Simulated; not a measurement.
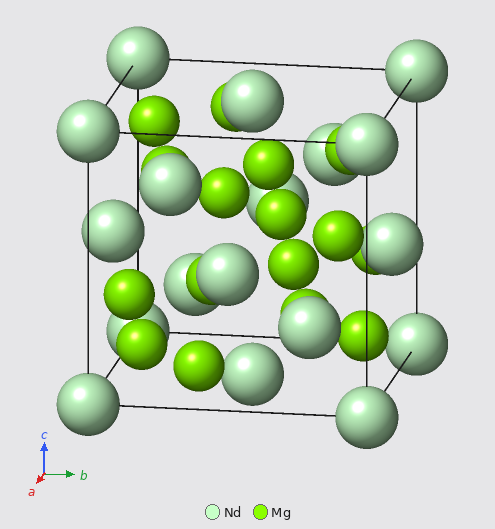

Structure drawing (spheres-only), viewed slightly off an axis. The lines enclose the conventional unit cell; boundary atoms appear with their images.

Unit-cell dimensions: a = 8.548 Å, b = 8.548 Å, c = 8.548 Å, α = 90.00°, β = 90.00°, γ = 90.00°.

The composition is NdMg$_{2}$.

### What lattice type does the structure have?

Face-centred cubic.

### Which space group describes the structure?

Fd-3m (No. 227), with Nd on 8a and Mg on 16d.

### Which prototype does it follow?

Cubic Laves phase (C15, MgCu₂ type).

Where the cell comes from: a structure as deposited in the Crystallography Open Database, scaled to 96.1 % of the listed volume. No relaxation was applied. An electronic-structure calculation with the program was run on it.

The run behind this (6 atoms in its input) took 6.9 min of wall time on one thread (processor not recorded). The program was a development build.
